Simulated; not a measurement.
# YSi2Pt2: relaxation and properties, part 2 of 3

Aim: for YSi2Pt2, relax cell and atoms and compute bands, density of states and charges.

DFT PBE, scalar-relativistic, plane waves, PAW. The steps go on from the part before.

## 3. The relaxation

File input.yaml:

```yaml
crystal:
  lattice:
    - [4.15981619, 0.0, 0.0]
    - [0.0, 4.15981619, 0.0]
    - [0.0, 0.0, 9.90821607]
  atoms:
    - { symbol: "Y", position: [0.0, 0.5, 0.25351007] }
    - { symbol: "Y", position: [0.5, 0.0, 0.74648993] }
    - { symbol: Si, position: [0.0, 0.0, 0.5] }
    - { symbol: Si, position: [0.5, 0.5, 0.5] }
    - { symbol: Si, position: [0.0, 0.5, 0.86540124] }
    - { symbol: Si, position: [0.5, 0.0, 0.13459876] }
    - { symbol: Pt, position: [0.0, 0.0, 0.0] }
    - { symbol: Pt, position: [0.5, 0.5, 0.0] }
    - { symbol: Pt, position: [0.0, 0.5, 0.62466413] }
    - { symbol: Pt, position: [0.5, 0.0, 0.37533587] }
basis:
  ecutwfc: 420
kpoints:
  mp_grid: { grid: [8, 8, 4] }
hamiltonian:
  xc: pbe
scf:
  occupations: { method: gaussian, width: 0.1 }
output:
  forces: true
  stress: true
  eigenvalues: true
  write_density: true
  write_potential: true
  elf: true
  volumetric_format: npy
relax:
  adjacent_minimum: "off"
  f_tol: 0.005
  max_steps: 80
  cell: { stress_tol: 0.05 }
```

Started as:

```console
$ dft run input.yaml --threads 2 --pin off --max-ram 5120MiB --backend cpu --events-out ev --progress --plain --runs-dir out
```

Standard output:

```text
Warning: RAYON_NUM_THREADS=2 ignored (pool sized by the plan → 2); use --threads N
Engine: dft, x86_64-unknown-linux-gnu
Pseudopotentials: kind: paw
Pseudopotential: Y, paw, valence charge 11, recommended cutoff 420 eV (normal), Y.paw
Pseudopotential: Si, paw, valence charge 4, recommended cutoff 420 eV (normal), Si.paw
Pseudopotential: Pt, paw, valence charge 18, recommended cutoff 420 eV (normal), Pt.paw
Functional definition: PBE
  parameter kappa = 0.804
  parameter beta = 0.06672455060314922
  exchange = pbe_x(kappa = kappa, mu = beta*pi^2/3)
  correlation = pbe_c(beta = beta)
Crystal: 10 atoms, lattice volume = 171.452 Å³
Basis set: ecut = 420 eV, 3345 PW (Γ), exchange–correlation on 60×60×144 points (8 copies of the dense FFT grid, shifted against one another)
Bands: 66, of which v1, the nominal top of the filled ones, is band 55 counted from 1 (54 counted from 0)
Symmetry: 16 space group operations
Space group: P4/nmm (ITA 129), of the structure as read, at distance tolerance 5.6e-5 Å
k-points: 45 of 256
Non-local potential: Y, projectors of the file, l = 0: 3, l = 1: 2, l = 2: 2, l = 3: 1
Non-local potential: Si, projectors of the file, l = 0: 2, l = 1: 2, l = 2: 2
Non-local potential: Pt, projectors of the file, l = 0: 3, l = 1: 2, l = 2: 2, l = 3: 1
PAW form: soft (Blöchl's): semilocal exchange-correlation on the pseudo side does not see the compensation charge
PAW one-centre angular grid: Y, 590 points (default); XC on 64 Gauss nodes
PAW one-centre angular grid: Si, 110 points (default); XC on 64 Gauss nodes
PAW one-centre angular grid: Pt, 590 points (default); XC on 64 Gauss nodes
Initial density: superposition of atomic densities (neutral atoms: chi_scale 0, normalization atom), corrected by the library's trained network
Initial wavefunctions: pseudopotential atomic-orbital guess
Functional: x = pbe(κ = 0.804, μ = 0.2195149727645171), c = pbe(β = 0.06672455060314922)
SCF iter   1: F=—  HF=-60343.567603 eV  |F-HF|=—  |Δ(HF+E_count)|=         —  Δρ=3.99e-3  dr2=3.36e-2  ethr=1.77e-3  ⟨swp⟩=6.0  Hψ=10941  notcnv=0  defer=24
preconditioner: auto → Kerker (q_TF=auto, 2.534 Å⁻¹)  [metal: Δε(μ)=0.013 eV  Ē_g=10.133 eV  σ=0.100 eV  W_gap=0.07  n_scr=54 (ndim 8)  ℏωp=24.4 eV  f_vac=0.000  D(μ)=4.85/eV (n_scr^D=38)]
SCF iter   2: F=—  HF=-60343.568936 eV  |F-HF|=—  |Δ(HF+E_count)|=   1.33e-3  Δρ=2.25e-3  dr2=1.82e-2  ethr=3.05e-5  ⟨swp⟩=1.7  Hψ=3731  notcnv=0  defer=32
SCF iter   3: F=—  HF=-60343.568329 eV  |F-HF|=—  |Δ(HF+E_count)|=   6.07e-4  Δρ=5.20e-4  dr2=7.92e-4  ethr=1.65e-5  ⟨swp⟩=2.0  Hψ=2930  notcnv=0  defer=32
SCF iter   4: F=—  HF=-60343.568204 eV  |F-HF|=—  |Δ(HF+E_count)|=   1.24e-4  Δρ=1.44e-4  dr2=2.57e-4  ethr=7.20e-7  ⟨swp⟩=2.0  Hψ=3775  notcnv=0  defer=32
SCF iter   5: F=—  HF=-60343.568178 eV  |F-HF|=—  |Δ(HF+E_count)|=   2.63e-5  Δρ=6.44e-5  dr2=3.49e-5  ethr=2.34e-7  ⟨swp⟩=1.9  Hψ=2882  notcnv=0  defer=32
SCF iter   6: F=—  HF=-60343.568164 eV  |F-HF|=—  |Δ(HF+E_count)|=   1.37e-5  Δρ=1.81e-5  dr2=2.19e-6  ethr=3.18e-8  ⟨swp⟩=1.9  Hψ=2891  notcnv=0  defer=32
SCF iter   7: F=—  HF=-60343.568164 eV  |F-HF|=—  |Δ(HF+E_count)|=   1.46e-7  Δρ=4.72e-6  dr2=1.74e-7  ethr=1.99e-9  ⟨swp⟩=1.9  Hψ=2935  notcnv=0  defer=32
SCF iter   8: F=-60343.568164 eV  HF=-60343.568164 eV  |F-HF|=3.86e-9  |Δ(HF+E_count)|=   1.13e-8  Δρ=1.15e-6  dr2=5.65e-9  ethr=9.09e-11  ⟨swp⟩=12.2  Hψ=18212  notcnv=0
SCF 1 converged in 8 iterations: F = -60343.568164 eV  dr2 = 5.65e-9
relax step   1: F+E_penalty+E_count = -60343.56816400 eV  Δ(F+E_penalty+E_count) = +0.000e0 eV  max|allowed force component| = 4.339e-2 eV/Å  Δτ_max = 0.0000 Å  P = +2.503 GPa  Ω = 171.452 Å³  (8 SCF iters, dr2 threshold 1.00e-7 eV, accepted)
Crystal: 10 atoms, lattice volume = 175.593 Å³
Basis set: ecut = 420 eV, 3389 PW (Γ), exchange–correlation on 60×60×144 points (8 copies of the dense FFT grid, shifted against one another)
Initial density: handed on by an earlier stage of this run
Initial wavefunctions: those handed on with the density
iter 1 solved again at ethr=1.27e-4 eV; its pass at ethr=3.10e-3 eV (dr2=1.39e-1 eV) is discarded
SCF iter   1: F=—  HF=-60343.611228 eV  |F-HF|=—  |Δ(HF+E_count)|=         —  Δρ=5.85e-3  dr2=1.48e-1  ethr=1.27e-4  ⟨swp⟩=1.4  Hψ=13051  notcnv=0
preconditioner: auto → Kerker (q_TF=auto, 2.524 Å⁻¹)  [metal: Δε(μ)=0.017 eV  Ē_g=10.045 eV  σ=0.100 eV  W_gap=0.09  n_scr=54 (ndim 8)  ℏωp=24.1 eV  f_vac=0.000  D(μ)=4.90/eV (n_scr^D=38)]
SCF iter   2: F=—  HF=-60343.591360 eV  |F-HF|=—  |Δ(HF+E_count)|=   1.99e-2  Δρ=1.92e-3  dr2=9.48e-3  ethr=1.27e-4  ⟨swp⟩=2.1  Hψ=3795  notcnv=0
SCF iter   3: F=—  HF=-60343.589822 eV  |F-HF|=—  |Δ(HF+E_count)|=   1.54e-3  Δρ=1.00e-3  dr2=3.65e-3  ethr=8.62e-6  ⟨swp⟩=1.2  Hψ=3121  notcnv=0
SCF iter   4: F=—  HF=-60343.588982 eV  |F-HF|=—  |Δ(HF+E_count)|=   8.40e-4  Δρ=2.88e-4  dr2=2.49e-4  ethr=3.32e-6  ⟨swp⟩=2.3  Hψ=4329  notcnv=0
SCF iter   5: F=—  HF=-60343.588893 eV  |F-HF|=—  |Δ(HF+E_count)|=   8.84e-5  Δρ=1.16e-4  dr2=5.17e-5  ethr=2.27e-7  ⟨swp⟩=2.0  Hψ=4053  notcnv=0
SCF iter   6: F=—  HF=-60343.588887 eV  |F-HF|=—  |Δ(HF+E_count)|=   6.70e-6  Δρ=3.05e-5  dr2=2.94e-6  ethr=4.70e-8  ⟨swp⟩=2.0  Hψ=4219  notcnv=0
SCF iter   7: F=-60343.588886 eV  HF=-60343.588887 eV  |F-HF|=2.42e-7  |Δ(HF+E_count)|=   1.32e-7  Δρ=1.20e-5  dr2=3.28e-7  ethr=9.09e-10  ⟨swp⟩=11.2  Hψ=21092  notcnv=0
SCF 2 converged in 7 iterations: F = -60343.588886 eV  dr2 = 3.28e-7
relax step   2: F+E_penalty+E_count = -60343.58888639 eV  Δ(F+E_penalty+E_count) = -2.072e-2 eV  max|allowed force component| = 5.267e-2 eV/Å  Δτ_max = 0.0118 Å  P = -1.177 GPa  Ω = 175.593 Å³  energy of the carried Pulay correction = -1.116e-3 eV  (7 SCF iters, dr2 threshold 1.00e-6 eV, accepted)
Crystal: 10 atoms, lattice volume = 174.357 Å³
Basis set: ecut = 420 eV, 3373 PW (Γ), exchange–correlation on 60×60×144 points (8 copies of the dense FFT grid, shifted against one another)
iter 1 solved again at ethr=9.66e-6 eV; its pass at ethr=3.10e-3 eV (dr2=1.06e-2 eV) is discarded
SCF iter   1: F=—  HF=-60343.595784 eV  |F-HF|=—  |Δ(HF+E_count)|=         —  Δρ=1.57e-3  dr2=1.16e-2  ethr=9.66e-6  ⟨swp⟩=2.2  Hψ=12325  notcnv=0
preconditioner: auto → Kerker (q_TF=auto, 2.527 Å⁻¹)  [metal: Δε(μ)=0.023 eV  Ē_g=10.036 eV  σ=0.100 eV  W_gap=0.13  n_scr=54 (ndim 8)  ℏωp=24.2 eV  f_vac=0.000  D(μ)=4.78/eV (n_scr^D=38)]
SCF iter   2: F=—  HF=-60343.594277 eV  |F-HF|=—  |Δ(HF+E_count)|=   1.51e-3  Δρ=4.93e-4  dr2=5.61e-4  ethr=9.66e-6  ⟨swp⟩=2.0  Hψ=3768  notcnv=0
SCF iter   3: F=—  HF=-60343.594154 eV  |F-HF|=—  |Δ(HF+E_count)|=   1.23e-4  Δρ=2.51e-4  dr2=2.56e-4  ethr=5.10e-7  ⟨swp⟩=2.5  Hψ=4728  notcnv=0
SCF iter   4: F=—  HF=-60343.594105 eV  |F-HF|=—  |Δ(HF+E_count)|=   4.99e-5  Δρ=6.93e-5  dr2=1.58e-5  ethr=2.33e-7  ⟨swp⟩=2.4  Hψ=4187  notcnv=0
SCF iter   5: F=—  HF=-60343.594101 eV  |F-HF|=—  |Δ(HF+E_count)|=   3.53e-6  Δρ=2.79e-5  dr2=5.74e-6  ethr=1.44e-8  ⟨swp⟩=2.0  Hψ=4153  notcnv=0
SCF iter   6: F=-60343.594100 eV  HF=-60343.594100 eV  |F-HF|=3.91e-7  |Δ(HF+E_count)|=   5.17e-7  Δρ=9.74e-6  dr2=4.51e-7  ethr=9.09e-10  ⟨swp⟩=8.6  Hψ=20396  notcnv=0
SCF 3 converged in 6 iterations: F = -60343.594100 eV  dr2 = 4.51e-7
relax step   3: F+E_penalty+E_count = -60343.59410009 eV  Δ(F+E_penalty+E_count) = -5.214e-3 eV  max|allowed force component| = 1.251e-2 eV/Å  Δτ_max = 0.0024 Å  P = -0.091 GPa  Ω = 174.357 Å³  energy of the carried Pulay correction = -7.855e-4 eV  (6 SCF iters, dr2 threshold 1.00e-6 eV, accepted)
[... 10 lines left out ...]
relax step   4: F+E_penalty+E_count = -60343.59423180 eV  Δ(F+E_penalty+E_count) = -1.317e-4 eV  max|allowed force component| = 6.604e-3 eV/Å  Δτ_max = 0.0021 Å  P = -0.002 GPa  Ω = 174.269 Å³  energy of the carried Pulay correction = -7.617e-4 eV  (6 SCF iters, dr2 threshold 6.46e-8 eV, accepted)
[... 10 lines left out ...]
relax step   5: F+E_penalty+E_count = -60343.59424447 eV  Δ(F+E_penalty+E_count) = -1.267e-5 eV  max|allowed force component| = 1.415e-3 eV/Å  Δτ_max = 0.0007 Å  P = +0.005 GPa  Ω = 174.272 Å³  energy of the carried Pulay correction = -7.626e-4 eV  (6 SCF iters, dr2 threshold 2.73e-9 eV, accepted)
Initial wavefunctions: pseudopotential atomic-orbital guess (no wavefunctions were taken with the density)
iter 1 solved again at ethr=1.10e-6 eV; its pass at ethr=3.10e-3 eV (dr2=1.21e-3 eV) is discarded
SCF iter   1: F=—  HF=-60343.595022 eV  |F-HF|=—  |Δ(HF+E_count)|=         —  Δρ=6.17e-5  dr2=4.63e-7  ethr=1.10e-6  ⟨swp⟩=2.9  Hψ=17884  notcnv=0
eigensolver tolerance schedule: the retry pair's looser diagonalisation over-reported the residual by 2611.03 of it (diagonalisation noise at 12.54 of the residual, at the tolerance the schedule requests for it); recorded, not acted on — ethr = c·dr2/N_el stays at c = 1.0e-1
SCF iter   2: F=—  HF=-60343.595005 eV  |F-HF|=—  |Δ(HF+E_count)|=   1.72e-5  Δρ=3.14e-5  dr2=1.13e-7  ethr=4.21e-10  ⟨swp⟩=2.4  Hψ=4965  notcnv=0
SCF iter   3: F=—  HF=-60343.595009 eV  |F-HF|=—  |Δ(HF+E_count)|=   4.55e-6  Δρ=3.21e-6  dr2=8.83e-9  ethr=1.03e-10  ⟨swp⟩=2.1  Hψ=5165  notcnv=0
SCF iter   4: F=—  HF=-60343.595009 eV  |F-HF|=—  |Δ(HF+E_count)|=   3.37e-8  Δρ=6.43e-7  dr2=4.73e-10  ethr=8.03e-12  ⟨swp⟩=2.1  Hψ=4190  notcnv=0
SCF iter   5: F=—  HF=-60343.595009 eV  |F-HF|=—  |Δ(HF+E_count)|=  3.93e-10  Δρ=2.02e-7  dr2=1.98e-10  ethr=1.00e-12  ⟨swp⟩=7.1  Hψ=14111  notcnv=0
SCF iter   6: F=-60343.595009 eV  HF=-60343.595009 eV  |F-HF|=1.46e-11  |Δ(HF+E_count)|=  1.46e-11  Δρ=6.46e-8  dr2=1.16e-11  ethr=1.00e-12  ⟨swp⟩=5.0  Hψ=11967  notcnv=0
SCF 6 converged in 6 iterations: F = -60343.595009 eV  dr2 = 1.16e-11
relax step   6: F+E_penalty+E_count = -60343.59500916 eV  Δ(F+E_penalty+E_count) = -7.647e-4 eV  max|allowed force component| = 1.426e-3 eV/Å  Δτ_max = 0.0000 Å  P = +0.005 GPa  Ω = 174.272 Å³  stress off target by 9.85e-3 GPa  SCF on the basis re-selected at this cell (its energy is not comparable with the rows above)  (6 SCF iters)
basis re-selected at this cell: Δ(F+E_penalty+E_count) = -7.647e-4 eV, ΔP = -0.000 GPa vs the last step (what re-selecting the basis moved, of the pressure what is left beyond the Pulay correction that the steps carried, after the strain that the cell walked since its last selection, with what the two solves' SCF thresholds leave and, on support functions, any second-order correction that the steps lacked; it is no measure of the basis error at this ecutwfc). This SCF's stress stands 9.85e-3 GPa from its target on what of the cell is left free (relax.cell.stress_tol is 5.00e-2 GPa) and its largest allowed force component is 1.43e-3 eV/Å (relax.f_tol is 5.00e-3 eV/Å): within both
SCF converged after 6 iterations
Free energy (F): -60343.595009 eV
Harris-Foulkes:  -60343.595009 eV  (|F-HF|=1.46e-11)
Internal energy: -60343.570754 eV  (E = F + TS)
E sigma→0 (E₀):  -60343.582881 eV
Entropy (-TS):   -0.024255 eV (-2.426 meV/atom)
Fermi energy:    15.405608 eV
--- Per-component energies (eV) ---
  E_band       = -1111.096953
  E_kinetic    = 3337.122130
  E_local      = -10300.373006  (includes V_loc(G=0)·N_el)
  E_nonlocal   = 987.986417
  E_hartree    = 3973.261032
  E_xc         = -1625.877175
  E_vxc        = -1811.948458  (∫ρ·V_xc dr)
  E_paw        = -45516.193069  (= ΣΔE_a)
  E_vpaw       = -1270.406842  (= ΣTr[D̂ρ^β])
  E_aug_tail   = 0.000820  (compensation charges beyond the density's cutoff)
  E_ewald      = -11199.497902
  E_smearing   = -0.024255  (= −TS)
  E_closure    = -0.000000  (closes the sum)
  Σ components = -60343.595009   (vs F -60343.595009, Δ=0.00e0)
--- Forces (eV/Å), atoms counted from 1 ---
  atom   1  Y      0.00000000     0.00000000     0.00142552
  atom   2  Y      0.00000000     0.00000000    -0.00142552
  atom   3  Si    -0.00000000     0.00000000     0.00000000
  atom   4  Si    -0.00000000     0.00000000    -0.00000000
  atom   5  Si     0.00000000     0.00000000     0.00111781
  atom   6  Si     0.00000000     0.00000000    -0.00111781
  atom   7  Pt     0.00000000     0.00000000     0.00000000
  atom   8  Pt     0.00000000     0.00000000     0.00000000
  atom   9  Pt     0.00000000     0.00000000    -0.00141474
  atom  10  Pt     0.00000000     0.00000000     0.00141474
  max |Σ_I F_I| component: 1.73e-18 eV/Å
--- Stress (GPa, compression-positive) ---
        0.002423       0.000000       0.000000
        0.000000       0.002423       0.000000
        0.000000       0.000000       0.009852
  P = ⅓ Tr σ = 0.0049 GPa (0.049 kbar)
--- Band table (eV; the first three rows and the last of 45) ---
  k-point 0: bands = ["-83.9528", "-83.9528", "-83.4975", "-83.4896", "-38.2081", "-38.2042", "-38.1751", "-38.1751", "-38.1726", "-38.1726", "-37.8079", "-37.8079", "-37.7010", "-37.7010", "-37.6991", "-37.6772", "-27.3789", "-27.3784", "-7.4607", "-7.4443", "-7.3360", "-7.3360", "-7.3355", "-7.3355", "3.5435", "4.7112", "6.1012", "7.6569", "8.4492", "9.1191", "9.2043", "9.2043", "9.3509", "9.7252", "9.8673", "9.8751", "9.8751", "10.8642", "11.0988", "11.1447", "11.1447", "11.5109", "11.8224", "11.8224", "11.8715", "12.5395", "13.0563", "13.1163", "13.9638", "13.9638", "14.3791", "14.3791", "14.4538", "15.8593", "16.0792", "16.5102", "16.8637", "16.9984", "16.9984", "17.1722", "17.7300", "17.7300", "18.3363", "18.3745", "18.5090", "19.4462"]
  k-point 1: bands = ["-83.9528", "-83.9528", "-83.4975", "-83.4896", "-38.2081", "-38.2042", "-38.1751", "-38.1751", "-38.1726", "-38.1726", "-37.8079", "-37.8079", "-37.7010", "-37.7010", "-37.6991", "-37.6772", "-27.3788", "-27.3785", "-7.4583", "-7.4467", "-7.3362", "-7.3362", "-7.3354", "-7.3354", "3.5898", "4.5885", "6.2144", "7.6592", "8.4274", "9.1086", "9.1806", "9.1806", "9.3459", "9.7099", "9.8681", "9.9379", "9.9379", "10.8605", "11.0470", "11.0470", "11.1744", "11.5143", "11.9017", "11.9017", "11.9051", "12.0107", "13.1161", "13.7971", "13.9812", "13.9812", "14.2751", "14.2751", "14.4538", "15.7623", "16.1563", "16.4889", "16.5221", "16.7889", "17.1238", "17.1238", "17.9529", "17.9529", "18.3130", "18.5314", "18.7449", "19.0924"]
  k-point 2: bands = ["-83.9528", "-83.9528", "-83.4975", "-83.4896", "-38.2081", "-38.2042", "-38.1751", "-38.1751", "-38.1726", "-38.1726", "-37.8079", "-37.8079", "-37.7010", "-37.7010", "-37.6991", "-37.6772", "-27.3787", "-27.3786", "-7.4532", "-7.4519", "-7.3363", "-7.3363", "-7.3353", "-7.3353", "3.6451", "4.4672", "6.3197", "7.6615", "8.3963", "9.1207", "9.1594", "9.1594", "9.3255", "9.6949", "9.8689", "10.0038", "10.0038", "10.8570", "10.9553", "10.9553", "11.3338", "11.5176", "11.6275", "11.9389", "11.9698", "11.9698", "13.1157", "14.0567", "14.0567", "14.1155", "14.1155", "14.4538", "14.5450", "15.6885", "15.7261", "16.2135", "16.4635", "16.7275", "17.2652", "17.2652", "18.2937", "18.3078", "18.3078", "18.5498", "18.9130", "18.9886"]
  k-point 44: bands = ["-83.9528", "-83.9528", "-83.4935", "-83.4935", "-38.2058", "-38.2058", "-38.1770", "-38.1770", "-38.1734", "-38.1734", "-37.8202", "-37.8202", "-37.6912", "-37.6912", "-37.6878", "-37.6878", "-27.3732", "-27.3732", "-7.4319", "-7.4319", "-7.4008", "-7.4008", "-7.3990", "-7.3990", "6.4093", "6.4093", "6.4120", "6.4120", "8.3037", "8.3037", "8.5494", "8.5494", "10.7089", "10.7089", "10.8779", "10.8779", "11.0138", "11.0138", "11.0611", "11.0611", "11.1711", "11.1711", "11.6550", "11.6550", "11.7464", "11.7464", "11.9196", "11.9196", "12.5897", "12.5897", "12.8878", "12.8878", "13.4281", "13.4281", "13.9098", "13.9098", "15.0070", "15.0070", "18.2471", "18.2471", "19.0959", "19.0959", "19.6693", "19.6693", "19.8782", "19.8782"]
--- Relaxed structure (5 steps of the walk, 5 accepted, 1 SCFs on fresh bases) ---
  F+E_penalty+E_count = -60343.59500916 eV   max|allowed force component| = 1.426e-3 eV/Å   (the final SCF, on the basis selected at the relaxed cell)
  cell:  # Å, volume = 174.2721 Å³
    - [4.203287450916004, 1.2618510575387082e-34, 0.0]
    - [1.2618510575387082e-34, 4.203287450916004, 0.0]
    - [0.0, 0.0, 9.863923739087365]
  atoms:
    - { symbol: Y, position: [1.0055442132326587e-35, 0.5, 0.2543645111402168] }
    - { symbol: Y, position: [0.5, -2.4415192227771724e-37, 0.7456354888597831] }
    - { symbol: Si, position: [-7.957544133495864e-37, 4.792611807673645e-37, 0.5] }
    - { symbol: Si, position: [0.5, 0.5, 0.5] }
    - { symbol: Si, position: [-2.9659937224848267e-36, 0.5, 0.8663103443681428] }
    - { symbol: Si, position: [0.5, 8.409677322899022e-37, 0.1336896556318571] }
    - { symbol: Pt, position: [7.161789720146278e-36, -1.690978128367871e-36, 2.735613971339196e-22] }
    - { symbol: Pt, position: [0.5, 0.5, 2.735613971343472e-22] }
    - { symbol: Pt, position: [-7.306472340755296e-36, 0.5, 0.6236725401091691] }
    - { symbol: Pt, position: [0.5, -4.250051980389849e-37, 0.3763274598908309] }
```

It took 2.2 min on 2 threads of Intel Xeon Platinum 8259CL at 2.50GHz (Skylake/Cascade Lake), shared host; peak memory 0.81 GiB.

Step by step:

```
step  E - E(step 1) (eV/cell)  largest force component (eV/Å)  pressure (GPa)  volume (Å³)
   1                   0.0000                          0.0434            2.50       171.45
   2                  -0.0207                          0.0527           -1.18       175.59
   3                  -0.0259                          0.0125           -0.09       174.36
   4                  -0.0261                          0.0066            0.00       174.27
   5                  -0.0261                          0.0014            0.01       174.27
   6                  -0.0268                          0.0014            0.00       174.27
```

Step 1 is the start. Step 6 repeats the geometry before it on a plane-wave basis chosen anew for that cell, so its energy need not be comparable with the rows above.

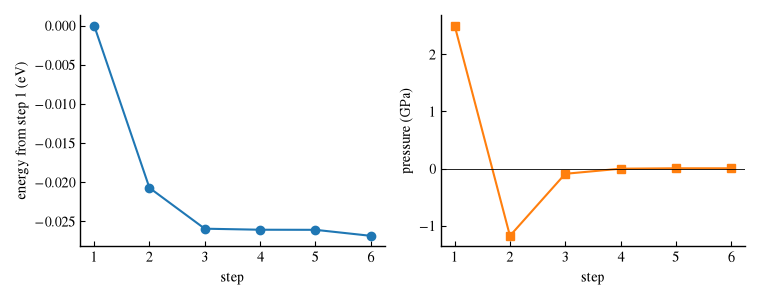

Energy and pressure along the relaxation.

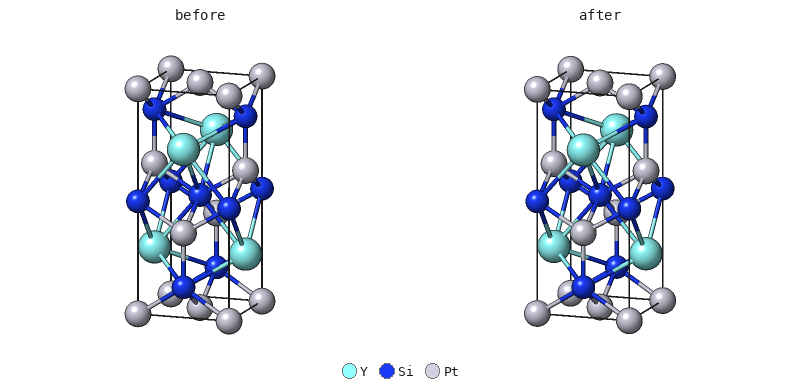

The structure before (left) and after (right) the relaxation, drawn at the same scale. The change is too small to see at this scale.

|  | before | after | change |
| --- | --- | --- | --- |
| a (Å) | 4.160 | 4.203 | +1.0 % |
| b (Å) | 4.160 | 4.203 | +1.0 % |
| c (Å) | 9.908 | 9.864 | -0.4 % |
| volume (Å³/atom) | 17.15 | 17.43 | +1.6 % |
| shortest distance (Å) | 2.385 | 2.393 | +0.3 % |
| space group (0.01 Å) | P4/nmm | P4/nmm | same |

The run keeps the 16 symmetry operations of the start, so it could not have lowered the symmetry.

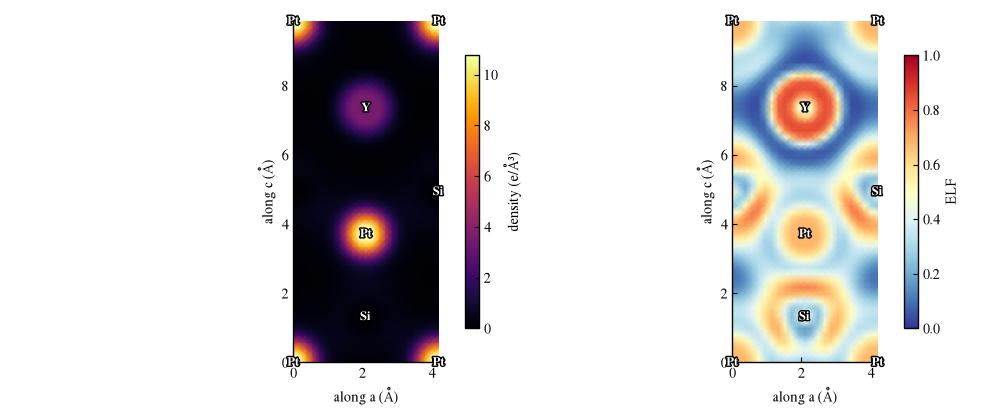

Density (left) and ELF (right) in a lattice plane of the grid's cell (edges 4.20 and 9.86 Å, at 0.000 of the third edge), which holds Y and Si and Pt. Only atoms in the plane are labelled; the density scale stops at 10.76 e/Å³. Both are smooth fields of the valence electrons: close to the nuclei they are not physical.

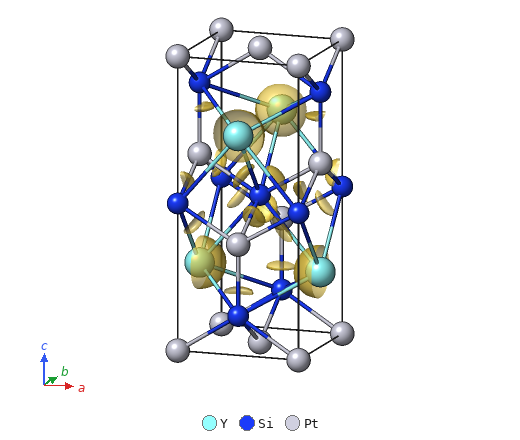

Surface of ELF = 0.72, drawn in one cell.

Maxima of ELF outside the ion cores: 0.78 on the Si–Pt line, 0.8 Å from Si.

[end of part 2 of 3]
